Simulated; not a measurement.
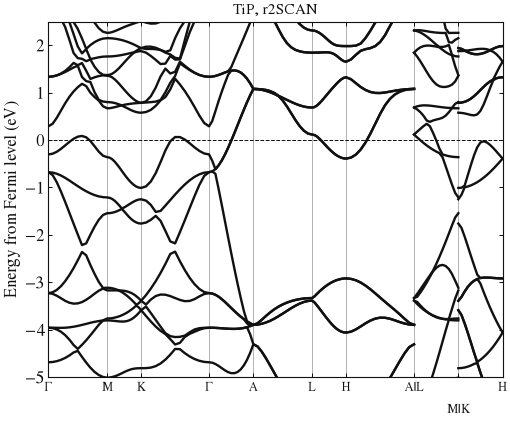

Describe the figure.

Band structure of TiP, space group P6_3/mmc (No. 194), 4 atoms in the cell (a = 4.234 Å, c = 4.871 Å (hexagonal axes)). Computed with an electronic-structure code: r2SCAN, built-in PAW, no spin polarisation, no spin-orbit coupling, 4×4×3 k mesh, 500 eV cutoff, Fermi-Dirac smearing of 0.05 eV. Energies are counted from the Fermi level.

A metal: 2 bands cross the Fermi level along this path. At Γ the nearest levels lie 0.30 eV below and 0.29 eV above the Fermi level.

The k mesh is coarse (spacing up to 0.43 Å⁻¹), so the values aren't converged. The PAW data sets were made with another functional. The cell comes from a database of computed structures, and whether it is the stable form of this composition wasn't checked.

Run time: the r2SCAN band structure behind this (4 atoms in its input) took 12 s of wall time on 2 threads of Intel Xeon at 2.5 GHz (Skylake/Cascade Lake), with a peak memory of 0.54 GiB. The host was shared with other jobs. The program was a development build.
